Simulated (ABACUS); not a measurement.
## Geometry relaxation of Ge (part 2 of 2)

Ge (I4₁/amd, 2 atoms in the cell); Kohn-Sham DFT of a periodic cell, LDA, PseudoDojo NC SR 0.4.1 LDA stringent, no spin polarisation (ABACUS 3.10.1); cutoff 1687.11 eV, 10×10×10 k-mesh, fermi-dirac of 0.05 eV. The structure derives from a Materials Project entry.

Geometry of the input (Å; fractional positions):
```
-2.5745  2.5745  1.3974
2.5745  -2.5745  1.3974
2.5745  2.5745  -1.3974
Ge 0.5000  0.5000  0.0000
Ge 0.2500  0.7500  0.5000
```

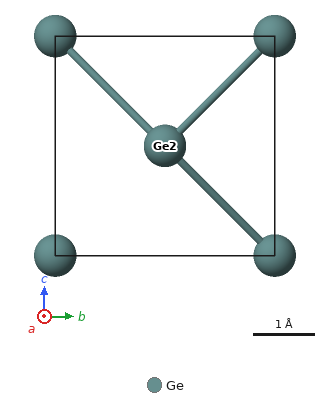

Figure 1. The geometry at step 1 of the log (ball-and-stick view of the reduced cell, along the a axis; atoms are numbered from 1 in the order of the input).

### The program's output, continued
```
----------------------------------------------------------
     Energy           Rydberg                 eV
----------------------------------------------------------
 E_KohnSham     -1117.7191482960     -15207.3491805332
 E_Harris       -1117.8172814852     -15208.6843510681
 E_Fermi        0.9815914069         13.3552362412
----------------------------------------------------------

 LCAO ALGORITHM --------------- ION=   1  ELEC=   3--------------------------------

 Density error is 0.000250965371186
----------------------------------------------------------
     Energy           Rydberg                 eV
----------------------------------------------------------
 E_KohnSham     -1117.7191562100     -15207.3492882077
 E_Harris       -1117.7186050883     -15207.3417898132
 E_Fermi        0.9810764441         13.3482298138
----------------------------------------------------------

 LCAO ALGORITHM --------------- ION=   1  ELEC=   4--------------------------------

 Density error is 8.36418724292e-05
----------------------------------------------------------
     Energy           Rydberg                 eV
----------------------------------------------------------
 E_KohnSham     -1117.7191562227     -15207.3492883811
 E_Harris       -1117.7151742281     -15207.2951105653
 E_Fermi        0.9811616093         13.3493885451
----------------------------------------------------------

 LCAO ALGORITHM --------------- ION=   1  ELEC=   5--------------------------------

 Density error is 2.78838764254e-06
----------------------------------------------------------
     Energy           Rydberg                 eV
----------------------------------------------------------
 E_KohnSham     -1117.7191562319     -15207.3492885062
 E_Harris       -1117.7191121884     -15207.3486892630
 E_Fermi        0.9812112005         13.3500632689
----------------------------------------------------------

 LCAO ALGORITHM --------------- ION=   1  ELEC=   6--------------------------------

 Density error is 2.02510265671e-07
----------------------------------------------------------
     Energy           Rydberg                 eV
----------------------------------------------------------
 E_KohnSham     -1117.7191562320     -15207.3492885078
 E_Harris       -1117.7191572626     -15207.3493025291
 E_Fermi        0.9812116004         13.3500687093
----------------------------------------------------------

 LCAO ALGORITHM --------------- ION=   1  ELEC=   7--------------------------------

 Density error is 2.12380845909e-08
----------------------------------------------------------
     Energy           Rydberg                 eV
----------------------------------------------------------
 E_KohnSham     -1117.7191562320     -15207.3492885070
 E_KS(sigma->0) -1117.7189284564     -15207.3461894620
 E_Harris       -1117.7191555215     -15207.3492788400
 E_band         -141.2244214029      -1921.4568278325
 E_one_elec     -887.6427937910      -12076.9997841968
 E_Hartree      434.8466889662       5916.3927263741
 E_xc           -108.5594623672      -1477.0272600101
 E_Ewald        -556.3631334889      -7569.7087725843
 E_entropy(-TS) -0.0004555510        -0.0061980900
 E_descf        0.0000000000         0.0000000000
 E_exx          0.0000000000         0.0000000000
 E_Fermi        0.9812115999         13.3500687017
----------------------------------------------------------

 charge density convergence is achieved
 final etot is -15207.349289 eV
 EFERMI = 13.350068702 eV

 STATE ENERGY(eV) AND OCCUPATIONS    NSPIN == 1
 1/102 kpoint (Cartesian) = 0.0000 0.0000 0.0000 (1433 pws)
       1       -149.267     0.00200000
       2       -149.266     0.00200000
       3       -96.9322     0.00200000
       4       -96.9318     0.00200000
       5       -96.9206     0.00200000
       6       -96.9206     0.00200000
       7       -96.9159     0.00200000
       8       -96.9159     0.00200000
       9       -11.3564     0.00200000
      10       -11.3062     0.00200000
      11       -11.2752     0.00200000
      12       -11.2734     0.00200000
      13       -11.1600     0.00200000
      14       -11.1600     0.00200000
      15       -11.1547     0.00200000
      16       -11.1547     0.00200000
      17       -11.0919     0.00200000
      18       -11.0274     0.00200000
      19      -0.180977     0.00200000
      20        9.15706     0.00200000
      21        10.9466     0.00200000
      22        10.9466     0.00200000
      23        16.6953    1.75783e-32
      24        21.1224    6.18915e-71
      25        21.1224    6.18915e-71
      26        21.5657    8.73303e-75
      27        21.7327    3.09373e-76

 2/102 kpoint (Cartesian) = 0.019528 0.0000 -0.035974 (1425 pws)
       1       -149.267      0.0160000
       2       -149.266      0.0160000
       3       -96.9323      0.0160000
       4       -96.9320      0.0160000
       5       -96.9205      0.0160000
       6       -96.9204      0.0160000
       7       -96.9160      0.0160000
       8       -96.9159      0.0160000
       9       -11.3523      0.0160000
      10       -11.2924      0.0160000
      11       -11.2701      0.0160000
      12       -11.2567      0.0160000
      13       -11.1709      0.0160000
      14       -11.1690      0.0160000
      15       -11.1558      0.0160000
      16       -11.1554      0.0160000
      17       -11.0943      0.0160000
      18       -11.0316      0.0160000
      19      0.0659861      0.0160000
      20        8.82453      0.0160000
      21        10.9401      0.0160000
      22        11.7361      0.0160000
      23        17.2078    4.97016e-36
      24        19.4419    1.95568e-55
      25        19.9004    2.03738e-59
      26        20.6710    4.12246e-66
      27        21.0362    2.77490e-69

 3/102 kpoint (Cartesian) = 0.039055 0.0000 -0.071948 (1412 pws)
       1       -149.267      0.0160000
       2       -149.266      0.0160000
       3       -96.9327      0.0160000
       4       -96.9325      0.0160000
       5       -96.9204      0.0160000
       6       -96.9199      0.0160000
       7       -96.9161      0.0160000
       8       -96.9157      0.0160000
       9       -11.3401      0.0160000
      10       -11.2603      0.0160000
      11       -11.2567      0.0160000
      12       -11.2241      0.0160000
      13       -11.1921      0.0160000
      14       -11.1738      0.0160000
      15       -11.1654      0.0160000
      16       -11.1632      0.0160000
      17       -11.1012      0.0160000
      18       -11.0421      0.0160000
      19       0.806036      0.0160000
      20        8.50448      0.0160000
      21        11.0063      0.0160000
      22        13.3519     0.00785107
      23        16.1177    1.46042e-26
      24        17.1436    1.79436e-35
      25        18.4889    3.70847e-47
      26        19.3228    2.11738e-54
      27        20.4076    8.00335e-64

 4/102 kpoint (Cartesian) = 0.058583 0.0000 -0.10792 (1421 pws)
       1       -149.267      0.0160000
       2       -149.266      0.0160000
       3       -96.9334      0.0160000
       4       -96.9333      0.0160000
       5       -96.9201      0.0160000
       6       -96.9192      0.0160000
       7       -96.9165      0.0160000
       8       -96.9156      0.0160000
       9       -11.3248      0.0160000
      10       -11.2441      0.0160000
      11       -11.2390      0.0160000
      12       -11.2227      0.0160000
      13       -11.2098      0.0160000
      14       -11.1800      0.0160000
      15       -11.1599      0.0160000
      16       -11.1345      0.0160000
      17       -11.1114      0.0160000
      18       -11.0558      0.0160000
      19        2.03039      0.0160000
      20        8.49308      0.0160000
      21        11.2649      0.0160000
      22        12.6252      0.0160000
      23        14.4170    8.65248e-12
      24        15.7589    1.90997e-23
      25        18.0368    3.13206e-43
      26        18.3191    1.10477e-45
      27        21.2001    1.04573e-70

 5/102 kpoint (Cartesian) = 0.078110 0.0000 -0.14390 (1429 pws)
       1       -149.267      0.0160000
       2       -149.266      0.0160000
       3       -96.9341      0.0160000
       4       -96.9340      0.0160000
       5       -96.9199      0.0160000
       6       -96.9185      0.0160000
       7       -96.9171      0.0160000
       8       -96.9155      0.0160000
       9       -11.3129      0.0160000
      10       -11.2494      0.0160000
      11       -11.2479      0.0160000
      12       -11.2295      0.0160000
      13       -11.2044      0.0160000
      14       -11.1924      0.0160000
      15       -11.1247      0.0160000
      16       -11.1226      0.0160000
      17       -11.0980      0.0160000
      18       -11.0681      0.0160000
      19        3.68863      0.0160000
      20        8.18137      0.0160000
      21        10.4717      0.0160000
      22        11.6883      0.0160000
      23        12.4877      0.0160000
      24        16.5133    5.35606e-30
      25        16.9781    4.91216e-34
      26        18.3414    7.07344e-46
      27        21.5998    3.53072e-74

 6/102 kpoint (Cartesian) = 0.097638 0.19528 0.17987 (1443 pws)
       1       -149.267     0.00800000
       2       -149.266     0.00800000
       3       -96.9345     0.00800000
       4       -96.9343     0.00800000
       5       -96.9199     0.00800000
       6       -96.9179     0.00800000
       7       -96.9177     0.00800000
       8       -96.9155     0.00800000
       9       -11.3071     0.00800000
      10       -11.2610     0.00800000
      11       -11.2547     0.00800000
      12       -11.2258     0.00800000
      13       -11.1973     0.00800000
      14       -11.1972     0.00800000
      15       -11.1283     0.00800000
      16       -11.1002     0.00800000
      17       -11.0969     0.00800000
      18       -11.0683     0.00800000
      19        5.14065     0.00800000
      20        6.82799     0.00800000
      21        10.6167     0.00800000
      22        11.2795     0.00800000
      23        11.9476     0.00800000
      24        15.8471    1.63809e-24
      25        16.9816    2.29292e-34
      26        18.8971    5.27351e-51
      27        22.4490    7.42695e-82

[... levels at 96 further k points ...]

 correction force for each atom along direction 1 is -2.41235e-07
 correction force for each atom along direction 2 is 1.52337e-07
 correction force for each atom along direction 3 is -2.67167e-07
------------------------------------------------------------------------------------------
 TOTAL-FORCE (eV/Angstrom)
------------------------------------------------------------------------------------------
                       Ge1         0.0000000000         0.0000000000         0.0000000000
                       Ge2         0.0000000000         0.0000000000         0.0000000000
------------------------------------------------------------------------------------------

----------------------------------------------------------------
 TOTAL-STRESS (KBAR)
----------------------------------------------------------------
        -0.0534400359         0.0000000000        -0.0000000000
         0.0000000000        -0.0534400359         0.0000000000
        -0.0000000000         0.0000000000         0.7523771297
----------------------------------------------------------------
 TOTAL-PRESSURE: 0.215166 KBAR

 --------------------------------------------
 !FINAL_ETOT_IS -15207.3492885069663316 eV
 --------------------------------------------
```

### File opt.log
```
      Step          Energy          fmax
BFGS:    0   -15207.347183        0.146981
BFGS:    1   -15207.348003        0.119022
BFGS:    2   -15207.349289        0.008558
```

### Standard output
```
ABACUS v3.10.1

               Atomic-orbital Based Ab-initio Computation at UStc

 dft_functional readin is: pz
 dft_functional in pseudopot file is: SLA PW NOGXNOGC
 Please make sure this is what you need

%%%%%%%%%%%%%%%%%%%%%%%%%%%%%%%%%%%%%%%%%%%%%%%%%%%%%%%%%%%%%%%%%%%%%%%%%%%%%%%%%%%%%%%%%%%%%%%%%%%%%%%%%
 Warning: the number of valence electrons in pseudopotential > 4 for Ge: [Ar] 3d10 4s2 4p2
 Pseudopotentials with additional electrons can yield (more) accurate outcomes, but may be less efficient.
 If you're confident that your chosen pseudopotential is appropriate, you can safely ignore this warning.
%%%%%%%%%%%%%%%%%%%%%%%%%%%%%%%%%%%%%%%%%%%%%%%%%%%%%%%%%%%%%%%%%%%%%%%%%%%%%%%%%%%%%%%%%%%%%%%%%%%%%%%%%

 UNIFORM GRID DIM        : 54 * 54 * 54
 UNIFORM GRID DIM(BIG)   : 27 * 27 * 27
 ---------------------------------------------------------
 Self-consistent calculations for electrons
 ---------------------------------------------------------
 SPIN    KPOINTS         PROCESSORS  THREADS     NBASE
 1       102             4           4           44
 ---------------------------------------------------------
 Use Systematically Improvable Atomic bases
 ---------------------------------------------------------
 ELEMENT ORBITALS        NBASE       NATOM       XC
 Ge      3s3p2d-7au      22          2
 ---------------------------------------------------------
 Initial plane wave basis and FFT box
 ---------------------------------------------------------
 -------------------------------------------
 SELF-CONSISTENT :
 -------------------------------------------
 START CHARGE      : atomic
 ITER       ETOT/eV          EDIFF/eV         DRHO
 GV1     -1.52073484e+04   0.00000000e+00   1.5715e-02
 GV2     -1.52073492e+04  -8.21664375e-04   5.3508e-03
 GV3     -1.52073493e+04  -1.07674525e-04   2.5097e-04
 GV4     -1.52073493e+04  -1.73360993e-07   8.3642e-05
 GV5     -1.52073493e+04  -1.25187803e-07   2.7884e-06
 GV6     -1.52073493e+04  -1.51585301e-09   2.0251e-07
 GV7     -1.52073493e+04   7.95049433e-10   2.1238e-08
----------------------------------------------------------------
 TOTAL-STRESS (KBAR)
----------------------------------------------------------------
        -0.0534400359         0.0000000000        -0.0000000000
         0.0000000000        -0.0534400359         0.0000000000
        -0.0000000000         0.0000000000         0.7523771297
----------------------------------------------------------------
 TOTAL-PRESSURE: 0.215166 KBAR
```

### Trajectory as extended XYZ (Å, eV, eV/Å), 3 frames, from step=0 to step=2
```
2
Lattice="-2.5745 2.5745 1.3974 2.5745 -2.5745 1.3974 2.5745 2.5745 -1.3974" Properties=species:S:1:pos:R:3:forces:R:3 step=0 energy=-15207.34718 pressure_GPa=-1.27
Ge    0.0000    0.0000    1.3974    0.0000   0.0000   0.0000
Ge    2.5745    0.0000    0.6987    0.0000   0.0000   0.0000
2
Lattice="-2.5718 2.5718 1.3959 2.5718 -2.5718 1.3959 2.5718 2.5718 -1.3959" Properties=species:S:1:pos:R:3:forces:R:3 step=1 energy=-15207.34800 pressure_GPa=-1.03
Ge    0.0000    0.0000    1.3959    0.0000   0.0000   0.0000
Ge    2.5718    0.0000    0.6980    0.0000   0.0000   0.0000
2
Lattice="-2.5605 2.5605 1.3899 2.5605 -2.5605 1.3899 2.5605 2.5605 -1.3899" Properties=species:S:1:pos:R:3:forces:R:3 step=2 energy=-15207.34929 pressure_GPa=0.02
Ge    0.0000    0.0000    1.3899    0.0000   0.0000   0.0000
Ge    2.5605    0.0000    0.6949    0.0000   0.0000   0.0000
```

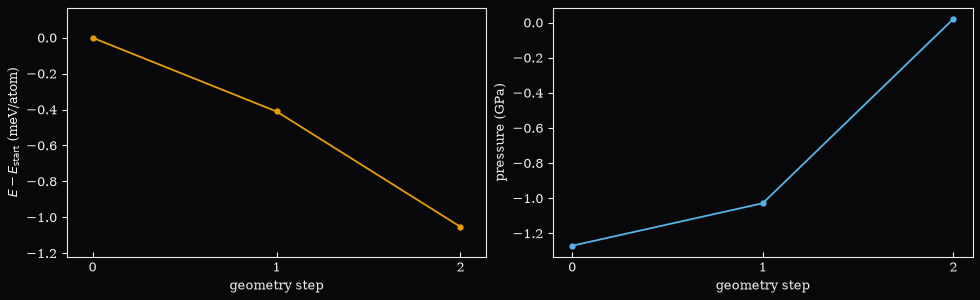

Figure 2. Progress of the relaxation, step by step (steps are counted from 0).

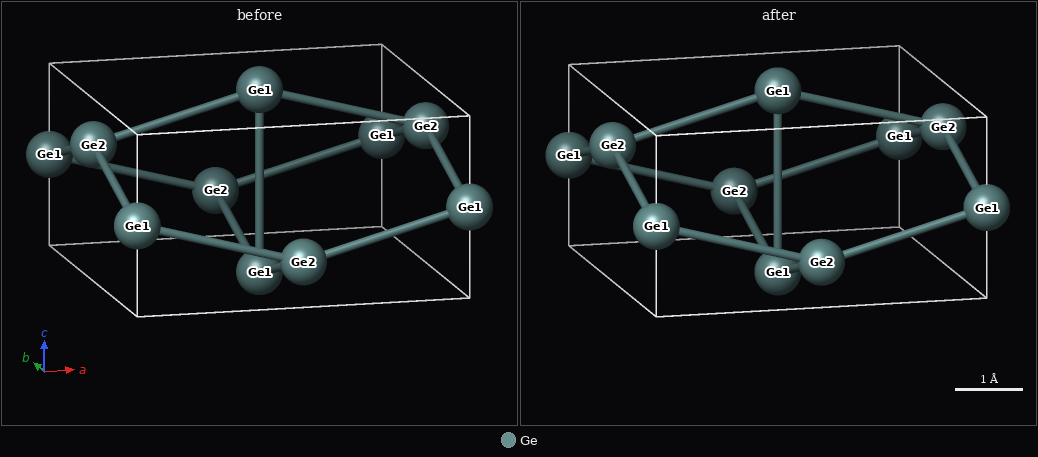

Figure 3. Before (left) and after (right) the relaxation, at one scale (ball-and-stick view of the cell 2 times as large as that of the calculation, set on its symmetry axes, seen slightly off an axis). No atom moves by more than 0.005 Å relative to the cell. The volume changes by −1.6 %, with a = b 5.149 → 5.121 Å (−0.5 %), c 2.795 → 2.780 Å (−0.5 %). Distances before and after: Ge1–Ge1 2.795 → 2.780 Å, Ge1–Ge2 2.668 → 2.653 Å. The space group stays I4_1/amd (No. 141). After 2 geometry steps the energy has fallen by 1.1 meV per atom. All forces vanish by symmetry, so only the cell relaxes. The pressure goes from −1.27 to 0.02 GPa. (Atoms are counted from 1 in the order of the input.)
